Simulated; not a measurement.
**Run report: NaCoO2, single-point calculation (part 2 of 2)**

The same run, continued: NaCoO2 (R3m, 4 atoms in the cell); DFT, HSE06, plane waves, PAW, no spin polarisation (unnamed code); cutoff 420 eV, 4×4×4 k-mesh, fixed occupations. The structure derives from a Materials Project entry. The geometry comes from this level: r2SCAN.

Geometry of the input (Å; fractional positions):
```
1.4325  0.8271  5.2890
-1.4325  0.8271  5.2890
0.0000  -1.6542  5.2890
Na 0.1693  0.1693  0.1693
Co 0.9993  0.9993  0.9993
O  0.3956  0.3956  0.3956
O  0.6035  0.6035  0.6035
```

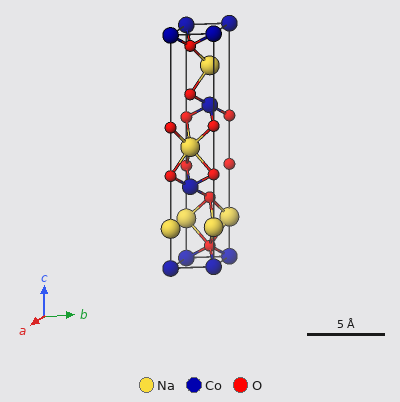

Figure 1. The input geometry (ball-and-stick view of the cell 3 times as large as that of the calculation, set on its symmetry axes, seen slightly off an axis). An atom can appear more than once, as a periodic image.

What the program printed, continued:
```
SCF iter   1: F=—  HF=-7747.549213 eV  |F-HF|=—  |Δ(HF+E_count)|=         —  Δρ=4.66e-3  dr2=8.48e-3  ethr=1.77e-3  ⟨swp⟩=6.6  Hψ=1306  notcnv=0
preconditioner: auto → none  [insulator: Δε(μ)=1.035 eV  Ē_g=16.077 eV  n_scr=16 (ndim 8)  ℏωp=32.0 eV  f_vac=0.070]
SCF iter   2: F=—  HF=-7747.552946 eV  |F-HF|=—  |Δ(HF+E_count)|=   3.73e-3  Δρ=1.16e-2  dr2=3.87e-2  ethr=2.23e-5  ⟨swp⟩=3.7  Hψ=892  notcnv=0
SCF iter   3: F=—  HF=-7747.548384 eV  |F-HF|=—  |Δ(HF+E_count)|=   4.56e-3  Δρ=2.72e-3  dr2=1.85e-3  ethr=2.23e-5  ⟨swp⟩=3.0  Hψ=786  notcnv=0
iter 4 solved again at ethr=1.32e-7 eV; its pass at ethr=4.88e-6 eV (dr2=5.00e-5 eV) is discarded
SCF iter   4: F=-7747.548253 eV  HF=-7747.548238 eV  |F-HF|=1.52e-5  |Δ(HF+E_count)|=   1.46e-4  Δρ=5.84e-4  dr2=4.72e-5  ethr=1.32e-7  ⟨swp⟩=3.0  Hψ=1469  notcnv=0
SCF 1 stopped early in 4 iterations: F = -7747.548253 eV  dr2 = 4.72e-5
  greatest PAW one-centre occupation: 1.000 electrons in one spin orbital (limit 2), on the Co atom at site 1 (counted from 0), in its partial waves of l = 1
Initial density: handed on by an earlier stage of this run
Initial wavefunctions: those handed on with the density
Functional: x = pbe(κ = 0.804, μ = 0.2195149727645171) + 0.25 (exact − pbe) at short range (hse, ω = 0.20786987370883472 Å⁻¹), c = pbe(β = 0.06672455060314922); HSE06 as pw.x's `hse` composes it (authors' and Libxc's form: `xc: wpbeh`)
Exchange kernel: α = 0.2500, screened, ω = 0.2079 Å⁻¹, Wigner–Seitz truncation, v(0) = 975.3772 eV·Å³, q-mesh 4×4×4, nearest image of the exchange supercell L = 11.46 Å, pair-density grid 18×36×18, without the augmentation charges, whose exchange is taken in its separable form by FFT convolution over the k-point mesh (the finest that the files' search goes to), smooth part of the exact exchange by density-matrix convolution
Frozen-core exchange: fock
SCF iter   1: F=—  HF=-7746.006260 eV  |F-HF|=—  |Δ(HF+E_count)|=         —  Δρ=3.84e-2  dr2=4.83e-1  ethr=1.24e-6  ⟨swp⟩=6.5  Hψ=1574  notcnv=0
preconditioner: auto → none  [insulator: Δε(μ)=3.868 eV  Ē_g=19.015 eV  n_scr=16 (ndim 8)  ℏωp=32.0 eV  f_vac=0.069]
SCF iter   2: F=—  HF=-7746.164320 eV  |F-HF|=—  |Δ(HF+E_count)|=   1.58e-1  Δρ=7.52e-2  dr2=1.60e0  ethr=1.24e-6  ⟨swp⟩=5.0  Hψ=1428  notcnv=0  recentre
SCF iter   3: F=—  HF=-7745.924553 eV  |F-HF|=—  |Δ(HF+E_count)|=   2.40e-1  Δρ=9.70e-3  dr2=4.40e-2  ethr=1.24e-6  ⟨swp⟩=5.0  Hψ=1361  notcnv=0
SCF iter   4: F=—  HF=-7746.023234 eV  |F-HF|=—  |Δ(HF+E_count)|=   9.87e-2  Δρ=7.92e-3  dr2=2.59e-2  ethr=1.24e-6  ⟨swp⟩=4.6  Hψ=1241  notcnv=0
SCF iter   5: F=—  HF=-7746.019107 eV  |F-HF|=—  |Δ(HF+E_count)|=   4.13e-3  Δρ=1.50e-3  dr2=1.29e-3  ethr=1.24e-6  ⟨swp⟩=4.0  Hψ=1035  notcnv=0
SCF iter   6: F=—  HF=-7746.022475 eV  |F-HF|=—  |Δ(HF+E_count)|=   3.37e-3  Δρ=7.47e-4  dr2=1.68e-4  ethr=1.24e-6  ⟨swp⟩=4.0  Hψ=943  notcnv=0
SCF iter   7: F=-7746.022390 eV  HF=-7746.022402 eV  |F-HF|=1.15e-5  |Δ(HF+E_count)|=   7.29e-5  Δρ=2.22e-4  dr2=3.39e-5  ethr=3.86e-7  ⟨swp⟩=3.0  Hψ=815  notcnv=0
SCF 2 stopped early in 7 iterations: F = -7746.022390 eV  dr2 = 3.39e-5
  Residual-converged pass: ⟨swp⟩=4.0  Hψ=1020  notcnv=0  max |occ|·‖R‖ = 6.1e-6 eV (tolerance 6.7e-6 eV)  dr2=3.38e-5  dr2_onsite=7.19e-6  max |Δocc| = 0.0e0
  greatest PAW one-centre occupation: 1.001 electrons in one spin orbital (limit 2), on the Co atom at site 1 (counted from 0), in its partial waves of l = 1
hybrid outer 1: dexx = +1.283e-1 eV, tail = 3.75e-4 eV
Exchange kernel: α = 0.2500, screened, ω = 0.2079 Å⁻¹, Wigner–Seitz truncation, v(0) = 975.3772 eV·Å³, q-mesh 4×4×4, nearest image of the exchange supercell L = 11.46 Å, pair-density grid 18×36×18, without the augmentation charges, whose exchange is taken in its separable form by FFT convolution over the k-point mesh (the finest that the files' search goes to), smooth part of the exact exchange by density-matrix convolution
Frozen-core exchange: fock
SCF iter   1: F=—  HF=-7746.022000 eV  |F-HF|=—  |Δ(HF+E_count)|=         —  Δρ=5.64e-4  dr2=1.24e-4  ethr=4.94e-6  ⟨swp⟩=3.0  Hψ=747  notcnv=0
preconditioner: auto → none  [insulator: Δε(μ)=4.218 eV  Ē_g=19.041 eV  n_scr=16 (ndim 8)  ℏωp=32.0 eV  f_vac=0.075]
SCF iter   2: F=—  HF=-7746.021983 eV  |F-HF|=—  |Δ(HF+E_count)|=   1.76e-5  Δρ=1.59e-4  dr2=9.25e-6  ethr=2.95e-7  ⟨swp⟩=3.0  Hψ=750  notcnv=0
SCF iter   3: F=—  HF=-7746.021987 eV  |F-HF|=—  |Δ(HF+E_count)|=   4.45e-6  Δρ=1.11e-4  dr2=3.90e-6  ethr=2.09e-8  ⟨swp⟩=3.2  Hψ=788  notcnv=0
SCF iter   4: F=—  HF=-7746.021987 eV  |F-HF|=—  |Δ(HF+E_count)|=   4.89e-7  Δρ=3.07e-5  dr2=2.58e-7  ethr=8.62e-9  ⟨swp⟩=2.3  Hψ=696  notcnv=0
SCF iter   5: F=—  HF=-7746.021987 eV  |F-HF|=—  |Δ(HF+E_count)|=   6.06e-7  Δρ=3.68e-5  dr2=4.58e-7  ethr=3.91e-10  ⟨swp⟩=4.2  Hψ=953  notcnv=0
SCF iter   6: F=—  HF=-7746.021987 eV  |F-HF|=—  |Δ(HF+E_count)|=   9.06e-8  Δρ=8.88e-6  dr2=2.14e-8  ethr=3.91e-10  ⟨swp⟩=3.0  Hψ=801  notcnv=0
SCF iter   7: F=—  HF=-7746.021987 eV  |F-HF|=—  |Δ(HF+E_count)|=   8.21e-9  Δρ=6.00e-6  dr2=9.98e-9  ethr=4.95e-11  ⟨swp⟩=3.0  Hψ=706  notcnv=0  defer=8
SCF iter   8: F=—  HF=-7746.021987 eV  |F-HF|=—  |Δ(HF+E_count)|=   1.80e-9  Δρ=9.37e-7  dr2=7.25e-10  ethr=2.35e-11  ⟨swp⟩=3.2  Hψ=757  notcnv=0
SCF iter   9: F=-7746.021987 eV  HF=-7746.021987 eV  |F-HF|=1.42e-9  |Δ(HF+E_count)|=   1.66e-9  Δρ=2.38e-6  dr2=1.65e-9  ethr=1.37e-12 (applied; sched 1.00e-12)  ⟨swp⟩=4.5  Hψ=836  notcnv=0
SCF 3 converged in 9 iterations: F = -7746.021987 eV  dr2 = 1.65e-9
  Residual-converged pass: ⟨swp⟩=3.0  Hψ=681  notcnv=0  max |occ|·‖R‖ = 5.1e-7 eV (tolerance 5.2e-7 eV)  dr2=1.65e-9  dr2_onsite=2.99e-10  max |Δocc| = 0.0e0
hybrid outer 2: dexx = +8.383e-6 eV, tail = 1.91e-7 eV, Δε = 1.62e-2 eV (about 4.62e-4 eV left of the loop's levels), ΔF = 2.64e-2 eV/Å (tail 3.49e-3)
Exchange kernel: α = 0.2500, screened, ω = 0.2079 Å⁻¹, Wigner–Seitz truncation, v(0) = 975.3772 eV·Å³, q-mesh 4×4×4, nearest image of the exchange supercell L = 11.46 Å, pair-density grid 18×36×18, without the augmentation charges, whose exchange is taken in its separable form by FFT convolution over the k-point mesh (the finest that the files' search goes to), smooth part of the exact exchange by density-matrix convolution
Frozen-core exchange: fock
SCF iter   1: F=—  HF=-7746.021989 eV  |F-HF|=—  |Δ(HF+E_count)|=         —  Δρ=1.02e-5  dr2=4.59e-8  ethr=2.51e-9  ⟨swp⟩=2.8  Hψ=702  notcnv=0
preconditioner: auto → none  [insulator: Δε(μ)=4.219 eV  Ē_g=19.041 eV  n_scr=16 (ndim 8)  ℏωp=32.0 eV  f_vac=0.075]
SCF iter   2: F=—  HF=-7746.021989 eV  |F-HF|=—  |Δ(HF+E_count)|=   8.23e-9  Δρ=1.41e-5  dr2=4.71e-8  ethr=1.11e-10  ⟨swp⟩=3.2  Hψ=918  notcnv=0
SCF iter   3: F=-7746.021989 eV  HF=-7746.021989 eV  |F-HF|=2.02e-9  |Δ(HF+E_count)|=   6.40e-9  Δρ=3.28e-6  dr2=2.46e-9  ethr=1.11e-10  ⟨swp⟩=3.0  Hψ=760  notcnv=0
SCF 4 converged in 3 iterations: F = -7746.021989 eV  dr2 = 2.46e-9
  Residual-converged pass: ⟨swp⟩=3.7  Hψ=831  notcnv=0  max |occ|·‖R‖ = 5.2e-7 eV (tolerance 5.2e-7 eV)  dr2=2.58e-9  dr2_onsite=7.98e-10  max |Δocc| = 0.0e0
hybrid outer 3: dexx = +9.921e-9 eV, tail = 6.56e-9 eV, Δε = 4.31e-4 eV (about 1.09e-4 eV left of the loop's levels), ΔF = 1.40e-4 eV/Å (tail 3.60e-4)
hybrid SCF converged: 3 outer / 19 inner (+4 warm-up), last move |dexx| = 9.92e-9 eV, tail = 6.56e-9 eV
Stability not checked: this state was not tested for a lower state beside it, because the functional holds exact exchange (a hybrid, or Hartree-Fock), whose exchange loop this test does not read (fock_operator; see scf.lower_state_search)
Free energy (F): -7746.021989 eV
Frozen-core exchange: fock
Harris-Foulkes:  -7746.021989 eV  (|F-HF|=2.02e-9)
Internal energy: -7746.021989 eV  (E = F + TS)
E sigma→0 (E₀):  -7746.021989 eV
Fermi energy:    8.544606 eV
--- Per-component energies (eV) ---
  E_band       = -616.578546
  E_kinetic    = 925.670012
  E_local      = -5501.584289  (includes V_loc(G=0)·N_el)
  E_nonlocal   = 663.527812
  E_hartree    = 2221.576833
  E_xc         = -276.706925
  E_vxc        = -352.411367  (∫ρ·V_xc dr)
  E_exx        = -166.955020  (= α·E_x^exact, valence–valence)
  E_paw        = -1992.327573  (= ΣΔE_a)
  E_vpaw       = -461.032100  (= ΣTr[D̂ρ^β])
  E_aug_tail   = 0.004871  (compensation charges beyond the density's cutoff)
  E_ewald      = -3618.930169
  E_core_change = -0.297539  (= ΣΔE_core)
  E_smearing   = -0.000000  (= −TS)
  E_closure    = -0.000001  (closes the sum)
  Σ components = -7746.021989   (vs F -7746.021989, Δ=0.00e0)
--- Forces (eV/Å), atoms counted from 1 ---
  atom   1  Na     0.00000000    -0.00000000    -0.00739337
  atom   2  Co     0.00000000    -0.00000000     0.04975595
  atom   3  O      0.00000000    -0.00000000    -0.20599380
  atom   4  O      0.00000000     0.00000000     0.16364657
  max |Σ_I F_I| component: 1.53e-5 eV/Å
--- Stress (GPa, compression-positive) ---
       -2.107925       0.000000       0.000000
       -0.000000      -2.107925      -0.000000
        0.000000      -0.000000      -0.156598
  P = ⅓ Tr σ = -1.4575 GPa (-14.575 kbar)
--- Band table (eV; the first three rows and the last of 13) ---
  k-point 0: bands = ["-91.0627", "-52.6794", "-52.6794", "-52.5779", "-45.2779", "-15.5284", "-15.3301", "-15.3301", "-11.7221", "-9.7155", "2.3888", "4.3889", "4.3889", "7.1179", "7.1179", "7.4251", "7.8472", "7.8472", "8.0815", "13.8756", "13.8756", "15.1885", "20.0338", "21.6924"]
  k-point 1: bands = ["-91.0597", "-52.7105", "-52.6865", "-52.5723", "-45.2583", "-15.5201", "-15.4556", "-15.3656", "-10.9949", "-9.7421", "3.3064", "3.4765", "4.8481", "4.8636", "6.0576", "7.2798", "7.8478", "8.1770", "8.2714", "13.1266", "13.7600", "17.0687", "22.1530", "22.7536"]
  k-point 2: bands = ["-91.0568", "-52.7420", "-52.6937", "-52.5663", "-45.2386", "-15.6932", "-15.4010", "-15.3841", "-10.0294", "-9.9067", "2.0762", "3.8986", "4.9420", "5.0151", "6.2054", "6.3079", "7.4834", "7.5375", "7.9289", "13.6112", "13.8203", "18.5669", "21.0650", "23.2662"]
  k-point 12: bands = ["-91.0627", "-52.6794", "-52.6794", "-52.5776", "-45.2778", "-15.5619", "-15.3301", "-15.3301", "-11.4748", "-9.9901", "3.0482", "4.3809", "4.3809", "6.1064", "7.1147", "7.1147", "7.8767", "7.8767", "8.4284", "13.8447", "13.8447", "16.8173", "18.7529", "20.8371"]
```

File v_z.tsv:
```
# z_ang	v_es[eV]	v_tot[eV]
# format = dft-planar-average/11
# xc	hse06
# density_cutoff_ev	1680
# datasets	Na=:simpson_from_first_knot:soft:fock:shift=0	Co=:simpson_from_first_knot:soft:fock:shift=0	O=:simpson_from_first_knot:soft:fock:shift=0
# lattice	1.432548637	0.827082341	5.289041202
# lattice	-1.432548637	0.827082341	5.289041202
# lattice	0.000000000	-1.654164683	5.289041202
# sites	4
# site	11	0.000000000	0.000000000	2.685575460
# site	27	0.000000000	0.000000000	15.856369453
# site	8	0.000000000	0.000000000	6.276847390
# site	8	0.000000000	0.000000000	9.575482977
0.000000	1.724501e0	-7.451423e0
0.277084	7.806717e-1	-8.601621e0
0.554168	3.580865e-1	-9.140458e0
0.831252	3.544534e-1	-9.221411e0
1.108336	8.959907e-1	-8.745344e0
1.385420	2.088858e0	-7.596305e0
1.662504	3.598706e0	-6.114938e0
1.939588	4.752419e0	-4.960890e0
2.216672	5.323637e0	-4.345322e0
2.493756	5.645707e0	-3.918157e0
2.770840	5.933741e0	-3.494687e0
3.047924	6.319633e0	-2.925924e0
3.325008	6.842747e0	-2.157095e0
3.602092	7.328068e0	-1.419280e0
3.879176	7.287467e0	-1.191331e0
4.156260	6.683244e0	-1.604802e0
4.433344	5.925082e0	-2.325315e0
4.710428	5.168443e0	-3.149341e0
4.987512	4.210309e0	-4.340319e0
5.264596	2.946636e0	-5.940630e0
```

Summary:

| quantity | value |
| --- | --- |
| outcome | converged |
| space group (tolerance 0.01 Å) | R3m (160) |
| electrons treated | 38 |
| free energy | −7746.0220 eV |
| Fermi energy | 8.545 eV |
| gap on the k-point mesh | 4.22 eV |
| pressure | −1.46 GPa |
| largest force (length of the vector) | 0.206 eV/Å |
| hardware | 4 threads of Intel Xeon @ 2.50GHz (Skylake/Cascade Lake), 189 GiB of memory available, shared host |
| wall time | 23 s (CPU time 71 s) |
| peak memory | 0.79 GiB |

Notes:

The program warns: the exchange loop's threshold is looser than advised for the stress; the SCF threshold is looser than advised for the printed stress. The mesh needn't hold the band edges, so the true gap of this method can differ. The k-point mesh may be coarse for a cell of this size, so the results may not be converged.
